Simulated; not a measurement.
## Electronic structure of Nb$_{2}$O$_{5}$ in real space

Input file:

```
crystal:
  lattice:
    - [2.9807452908, -2.544948369, 0.0079986715]
    - [2.9807452908, 2.544948369, 0.0079986715]
    - [-2.6869579207, 0.0, 5.0748997051]
  atoms:
    - { symbol: Nb, position: [0.7663001404, 0.8510890616, 0.7065213978] }
    - { symbol: Nb, position: [0.1489109384, 0.2336998596, 0.2934786022] }
    - { symbol: O, position: [0.721678699, 0.278321301, 0.5] }
    - { symbol: O, position: [0.2165569802, 0.6375692589, 0.6487054734] }
    - { symbol: O, position: [0.1081737957, 0.237544183, 0.9542870393] }
    - { symbol: O, position: [0.762455817, 0.8918262043, 0.0457129607] }
    - { symbol: O, position: [0.3624307411, 0.7834430198, 0.3512945266] }
basis:
  ecutwfc: 420
kpoints:
  mp_grid: { grid: [8, 8, 6] }
hamiltonian:
  xc: pbesol
scf:
  occupations: { method: gaussian, width: 0.05 }
output:
  forces: true
  stress: true
  eigenvalues: true
  write_density: true
  write_potential: true
  elf: true
  volumetric_format: npy
```

Launched as:

```sh
dft run input.yaml --threads 2 --pin off --max-ram 5120MiB --backend cpu --events-out ev --progress --plain --runs-dir out
```

Below, planes, directions and counts refer to the conventional cell (a = 5.96 Å, b = 5.09 Å, c = 5.74 Å, α = 90.00°, β = 117.75°, γ = 90.00°).

Space group C2; a structure from a database of computed crystals, not necessarily the ambient phase; not relaxed (largest force 0.5 eV/Å).

The calculation used DFT PBEsol, scalar-relativistic, plane waves, PAW.

Core electrons are frozen (PAW), and the valence fields are smoothed inside the atomic spheres.

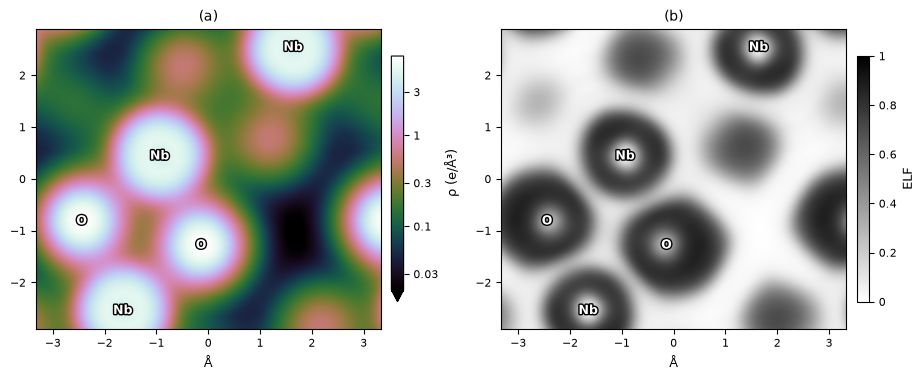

Figure 1. (a) valence charge density (pseudo); (b) ELF on the (010) plane of the conventional cell.

### What do the fields say about this system?

The plane passes through Nb and O nuclei.
Atoms just off the plane (O, 0.9 Å away) can leave unmarked features too.
Nb–O (1.90 Å): ρ at the midpoint is about 1.2 e/Å³; the ELF peaks at about 0.80 in the valence shell of O, 0.6 Å from its nucleus, and drops to about 0.35 between the two atoms.
Nb–O (1.97 Å): ρ is about 0.99 e/Å³ halfway; the ELF peaks at about 0.80 in the valence shell of O, 0.6 Å from its nucleus, and drops to about 0.30 between the two atoms; no localised pair shows between them.
Between the atoms the lowest density in this plane is 0.02 e/Å³.
The features right at Nb lie inside the PAW spheres, where the map follows smoothed inner orbitals and isn't to be read closely.

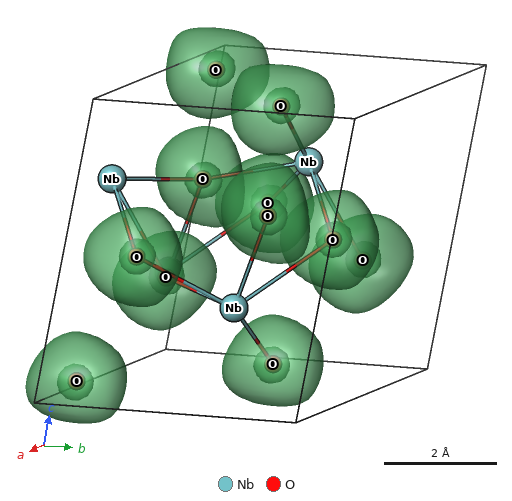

Figure 2. Isosurface of the electron localisation function at 0.65 (green), seen slightly off an axis. Only the valence region is drawn (cores and ρ < 0.01 e/Å³ removed). Sticks mark near contacts.

### Describe the localisation domains.

At this value the surface marks out ten regions wrapped around O (the valence shell of each), counted in one cell of 14 atoms. Any copies at cell faces, edges or corners count once.

### Metal or insulator at this level of theory?

It is gapped, with a Kohn–Sham gap of 1.9 eV on the k-point mesh, an upper bound to the gap of this method.

The PBEsol single point behind this (7 atoms in its input) needed 21 s on 2 threads of Arm Neoverse V2, with a peak memory of 0.48 GiB. The host was shared, so the time is rough. The program was a development build.
